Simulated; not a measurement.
A series of calculations on C

## 1. Relaxation

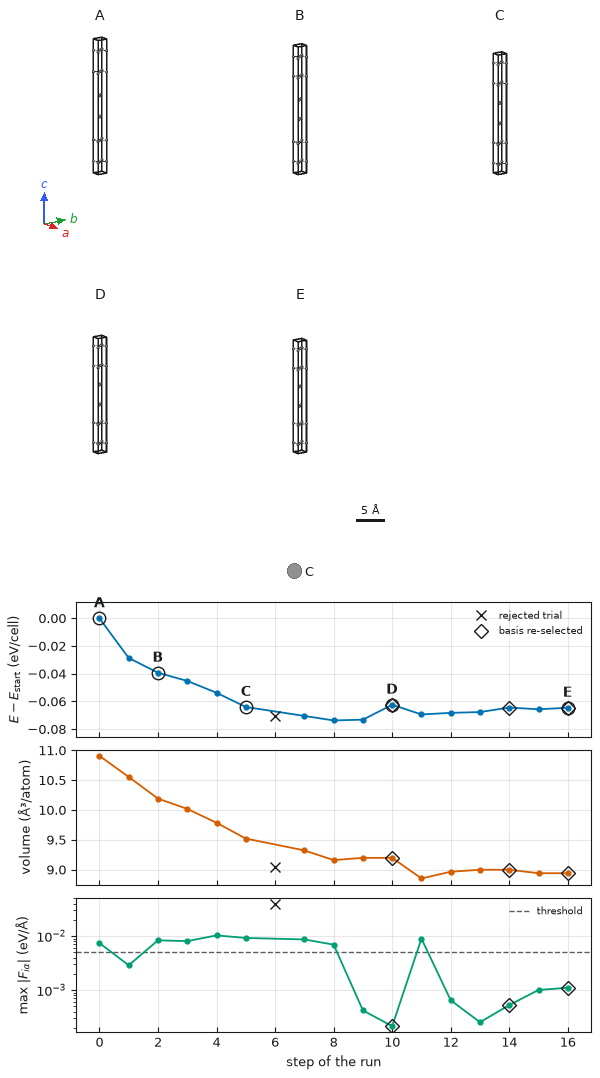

Frames of a relaxation of a crystal of C (set up in R-3m), marked on the history of the run. The picture is a ball-and-stick view of the conventional cell (3 times the calculation's cell), seen slightly off an axis. Lengths and directions refer to the drawn axes.

All numbers below come from DFT LDA, scalar-relativistic, plane waves, PAW.

Input
```yaml
crystal:
  lattice:
    - [1.2331880975, 0.7119814801, 8.2826151019]
    - [-1.2331880975, 0.7119814801, 8.2826151019]
    - [0.0, -1.4239629602, 8.2826151019]
  atoms:
    - { symbol: C, position: [0.91282692, 0.91282692, 0.91282692] }
    - { symbol: C, position: [0.24614994, 0.24614994, 0.24614994] }
    - { symbol: C, position: [0.75385006, 0.75385006, 0.75385006] }
    - { symbol: C, position: [0.08717308, 0.08717308, 0.08717308] }
basis:
  ecutwfc: 420
kpoints:
  mp_grid: { grid: [18, 18, 18] }
hamiltonian:
  xc: lda
scf:
  occupations: { method: gaussian, width: 0.01 }
output:
  forces: true
  stress: true
  eigenvalues: true
relax:
  adjacent_minimum: "off"
  f_tol: 0.005
  max_steps: 80
  cell: { stress_tol: 0.05 }
```

Command:
```bash
dft run input.yaml --threads 1 --pin off --max-ram 2560MiB --backend cpu --events-out ev --progress --plain --runs-dir out
```

Q: What happens along the run?

A: After 12 accepted moves (16 points after the start) the energy has fallen by 64.5 meV per cell of the calculation. The largest force component goes from 0.0074 to 0.0011 eV/Å. Pressure: −6.15 GPa at the start and −0.02 GPa at the end. The line search rejected the trial step at point 6 of the run, counted from 0. The SCF was repeated 3 times at an unchanged geometry on a basis and grid sized afresh for the cell, which shifted the energy by 10.8 meV per cell of the calculation at most. The largest moves relative to the cell, 0.14 Å, are those of C1, C2, C3 and C4. C1 goes along +c. The volume changes by −18.0 %, with a = b 2.466 → 2.445 Å (−0.9 %), c 24.848 → 20.727 Å (−16.6 %). Near-neighbour distances that change, for instance: C1–C2 1.424 → 1.412 Å. The space group stays R-3m (No. 166). The run took 3.2 min on 1 thread of Oxide Virtual Turin-like Processor (Zen 5), on a shared host, peak memory 0.62 GiB. From step 0 to 2: C atoms move most (0.06 Å), volume −6.6 %, energy −39.3 meV per cell of the calculation. From step 2 to 5: C atoms move most (0.19 Å), volume −6.6 %, energy −24.7 meV per cell of the calculation. From step 5 to 10: C atoms move most (0.02 Å), volume −3.4 %, energy +1.6 meV per cell of the calculation. From step 10 to 16: volume −2.8 %, energy −2.2 meV per cell of the calculation.

```
step  E − E(0), meV/atom  largest force component, eV/Å  pressure, GPa  volume, Å³/atom                      note
   0                0.00                         0.0074          -6.15           10.908                          
   1               -7.15                         0.0029          -2.09           10.555                          
   2               -9.82                         0.0083           0.40           10.192                          
   3              -11.29                         0.0080           0.75           10.019                          
   4              -13.43                         0.0103           1.01            9.787                          
   5              -15.99                         0.0092           1.28            9.522                          
   6              -17.57                         0.0398           0.57            9.039                  rejected
   7              -17.60                         0.0087          -0.39            9.323                          
   8              -18.42                         0.0069           0.02            9.161                          
   9              -18.28                         0.0004           0.01            9.199                          
  10              -15.59                         0.0002          -0.45            9.199  same geometry, new basis
  11              -17.34                         0.0090           0.23            8.854                          
  12              -17.05                         0.0006           0.05            8.966                          
  13              -16.91                         0.0003           0.00            8.999                          
  14              -16.09                         0.0005          -0.09            8.999  same geometry, new basis
  15              -16.41                         0.0010           0.00            8.941                          
  16              -16.13                         0.0011          -0.02            8.941  same geometry, new basis
```

## 2. A change

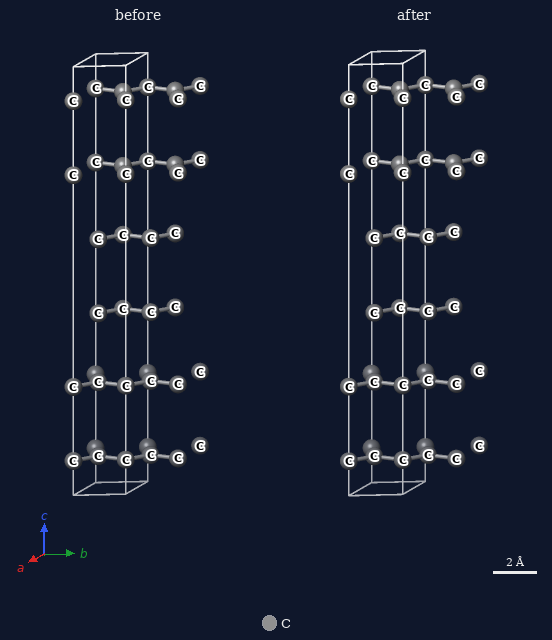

Left: solid C (set up in R-3m). Right: the same structure after one change, at the same scale. A ball-and-stick model of the cell of the calculation, repeated 1 × 2 × 1 with one cell outlined, seen from a free direction.

These are results of DFT LDA, scalar-relativistic, plane waves, PAW, not measurements. (plane-wave cutoff 420 eV; k-point mesh 18 × 18 × 2; occupations gaussian; smearing width 0.01 eV; no spin polarisation)

What distinguishes the right structure from the left one?

Answer. Biaxial strain in the a–b plane, +3.0 %, is applied. The c axis and the atoms are relaxed.

How do the computed properties respond?

Answer. Energy change: +58.7 meV per atom. The pressure goes from 0.0 to −21.7 GPa. The principal stresses (compression positive) are 0.0 GPa along c and −32.6 GPa across it. Cell: a = b 2.445 → 2.518 Å (+3.0 %), c 20.727 → 20.839 Å (+0.5 %). Volume +6.7 %. The largest moves relative to the cell, 0.004 Å, are those of C atoms. Near-neighbour distances before and after: C–C 1.412 → 1.454 Å. The space group stays R-3m (No. 166).

Limits of the set-up: layers or molecules are held without a dispersion correction, so any spacing between them is unreliable.

## 3. Series

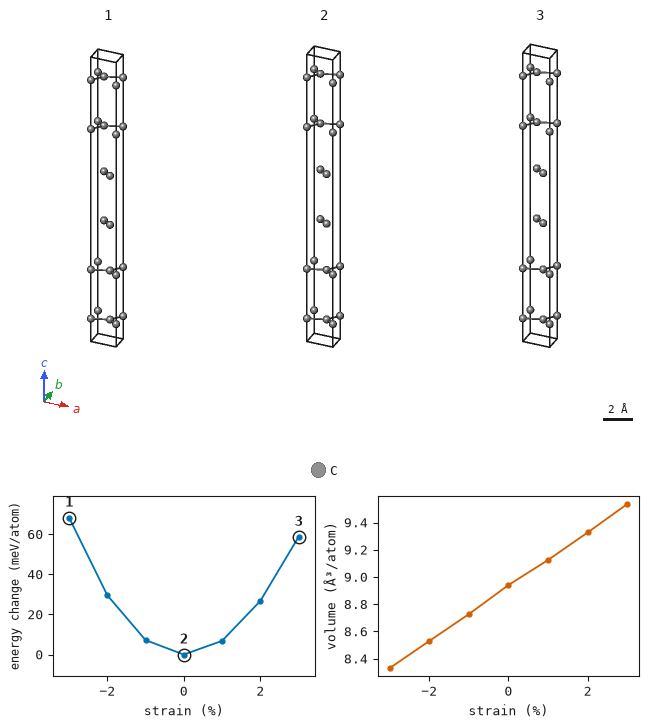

Members of a series of calculations on solid C (set up in R-3m), marked on the first curve. Style: ball-and-stick. Shown: the cell of the calculation, slightly off an axis.

Method: DFT LDA, scalar-relativistic, plane waves, PAW. (plane-wave cutoff 420 eV; k-point mesh 18 × 18 × 2; occupations gaussian; smearing width 0.01 eV; no spin polarisation)

**Describe the series.**

Biaxial strain in the a–b plane, c and atoms relaxed. 1 (strain −3.0 %): energy change 68.3 meV/atom, volume 8.33 Å³ per atom. 2 (strain 0.0 %): energy change 0.0 meV/atom, volume 8.94 Å³ per atom. 3 (strain 3.0 %): energy change 58.7 meV/atom, volume 9.54 Å³ per atom. The rest compares 1 with 3. Cell: a = b 2.371 → 2.518 Å (+6.2 %), c 20.523 → 20.839 Å (+1.5 %). Volume +14.5 %. Near-neighbour distances before and after: C–C 1.369 → 1.454 Å.

Limits of the set-up: layers or molecules are held without a dispersion correction, so any spacing between them is unreliable.
